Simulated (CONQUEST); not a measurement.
# A series of single points on CdGa$_{2}$Se$_{4}$

System: CdGa$_{2}$Se$_{4}$ (I-4, 14 atoms in the cell).
Method: Kohn-Sham DFT of a periodic cell, LDA, PseudoDojo NC LDA, no spin polarisation (CONQUEST 1.3).

The 7 runs differ only in the geometry, by an even scaling of the cell at fixed fractional positions. The structure derives from an entry of the Crystallography Open Database.

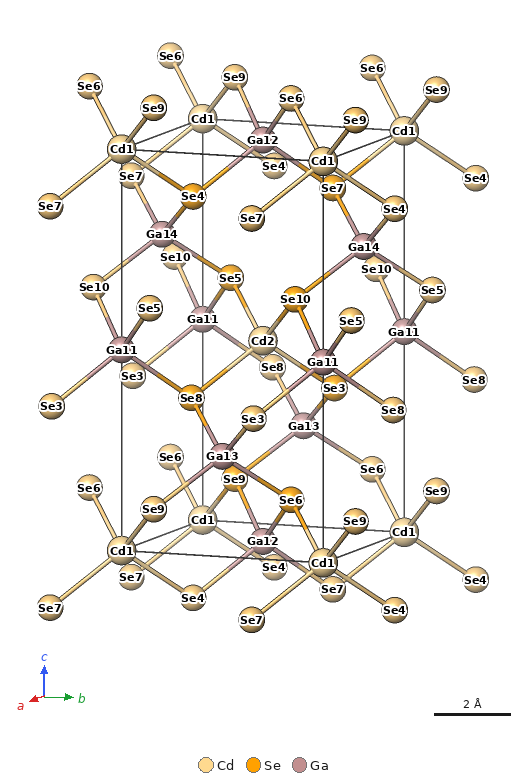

Figure 1. The structure of run 4 (ball-and-stick view of the cell of the calculation, seen slightly off an axis; neighbours outside the cell are drawn fainter; atoms are numbered from 1 in the order of the input).

### Input of run 4
```
IO.Title CdGa2Se4
IO.Coordinates coords.dat
IO.FractionalAtomicCoords T
IO.Iprint 2
IO.Iprint_init 1
General.NumberOfSpecies 3
General.PseudopotentialType hamann
AtomMove.TypeOfRun static
AtomMove.FullStress T
Grid.PointsAlongX 60
Grid.PointsAlongY 60
Grid.PointsAlongZ 100
DM.SolutionMethod diagon
Diag.MPMesh T
Diag.GammaCentred T
Diag.MPMeshX 3
Diag.MPMeshY 3
Diag.MPMeshZ 2
Diag.kT 0.00183747
minE.SCTolerance 1e-6
SC.MaxIters 100
IO.AtomChargeOutput T
%block ChemicalSpeciesLabel
1 112.410 Cd
2 78.960 Se
3 69.720 Ga
%endblock
```

Command:
```bash
OMP_NUM_THREADS=1 Conquest
```

Lattice vectors (Å) and fractional positions of run 4:
```
   5.743000    0.000000    0.000000
   0.000000    5.743000    0.000000
   0.000000    0.000000   10.730000
Cd  0.000000  0.000000  0.000000
Cd  0.500000  0.500000  0.500000
Se  0.240000  0.750000  0.370000
Se  0.740000  0.250000  0.870000
Se  0.250000  0.240000  0.630000
Se  0.750000  0.740000  0.130000
Se  0.260000  0.750000  0.870000
Se  0.760000  0.250000  0.370000
Se  0.250000  0.260000  0.130000
Se  0.750000  0.760000  0.630000
Ga  0.000000  0.000000  0.500000
Ga  0.500000  0.500000  0.000000
Ga  0.000000  0.500000  0.250000
Ga  0.500000  0.000000  0.750000
```

Run 2 has the same physical settings and fractional positions; its lattice vectors (Å) are:
```
   5.665382    0.000000    0.000000
   0.000000    5.665382    0.000000
   0.000000    0.000000   10.584982
```

### Results, with one run withheld

| run | volume per atom (Å³) | free energy per atom, from the lowest run given (meV) | pressure (GPa) | gap on the mesh (eV) |
| --- | --- | --- | --- | --- |
| 1 | 23.762 | 56.00 | 7.76 | 1.53 |
| 2 | 24.267 | ? | ? | ? |
| 3 | 24.773 | 19.05 | 4.21 | 1.35 |
| 4 | 25.278 | 8.22 | 2.62 | 1.27 |
| 5 | 25.784 | 2.15 | 1.25 | 1.19 |
| 6 | 26.290 | 0.00 | 0.14 | 1.12 |
| 7 | 26.795 | 1.34 | −0.96 | 1.06 |

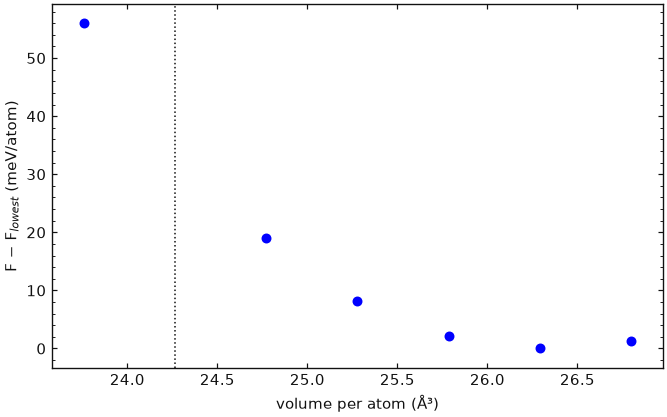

Figure 2. Free energy per atom of the runs given; the dotted line marks run 2.

What should run 2 give?

A cubic polynomial in V^(−2/3) (the Birch–Murnaghan form), fitted to the 6 runs given, misses them by at most 0.10 meV per atom. With x = V^(−2/3) − 0.11569 Å⁻², it reads F = 6.2504 + 4671.7 x + 8.7352e+05 x² + 3.2166e+06 x³ (meV per atom). At run 2 it gives 34.70 meV per atom, and the run itself gives 34.78. The slope of the fit gives a pressure −dF/dV of 5.84 GPa there, and the run prints 5.84 GPa. The fit has its minimum at 26.335 Å³ per atom, where V d²F/dV² gives 58.5 GPa. Cell shape and fractional positions are held, so this is the stiffness under even scaling; the relaxed bulk modulus wasn't computed. The gap on the mesh goes, without turning, from 1.53 eV in run 1 to 1.06 eV in run 7; run 2 has 1.44 eV. These are gaps of this functional on this mesh, which can miss the band edges; they aren't the measured gap.

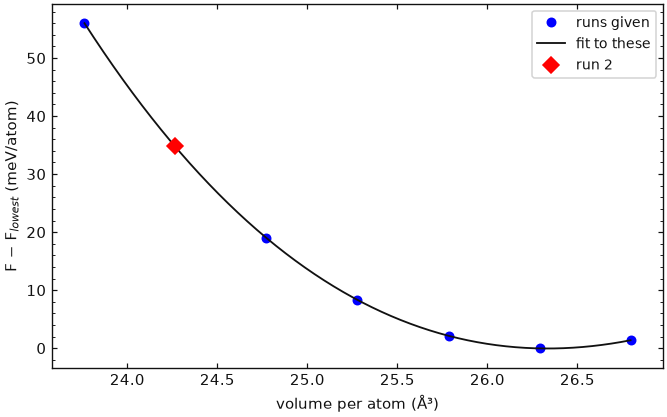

Figure 3. The fit and the withheld run.

### Some lines of the output (run 2)
```
[...]
      Using Fermi-Dirac smearing
          DFT Total Energy                 :     -1625.462651291395105 Ha
          DFT Total Energy                 :     -1625.548391123613328 Ha
          DFT Total Energy                 :     -1625.553259113361491 Ha
          DFT Total Energy                 :     -1625.553589884241546 Ha
          DFT Total Energy                 :     -1625.553635987782400 Ha
          DFT Total Energy                 :     -1625.553654043503229 Ha
          DFT Total Energy                 :     -1625.553654469910725 Ha
      |* DFT total energy        =     -1625.553654469910725 Ha
    force: Average pressure:      5.83956857 GPa
```

Notes: With a small basis of atomic orbitals these values can differ much from converged plane-wave results.

Timing: 7 timed runs behind this (LDA equation of state) took 2.8 to 4.5 min of wall time each (median 3.1 min), on one thread of AMD EPYC 7R43 (Zen 3). The hosts were shared, so the times are rough.
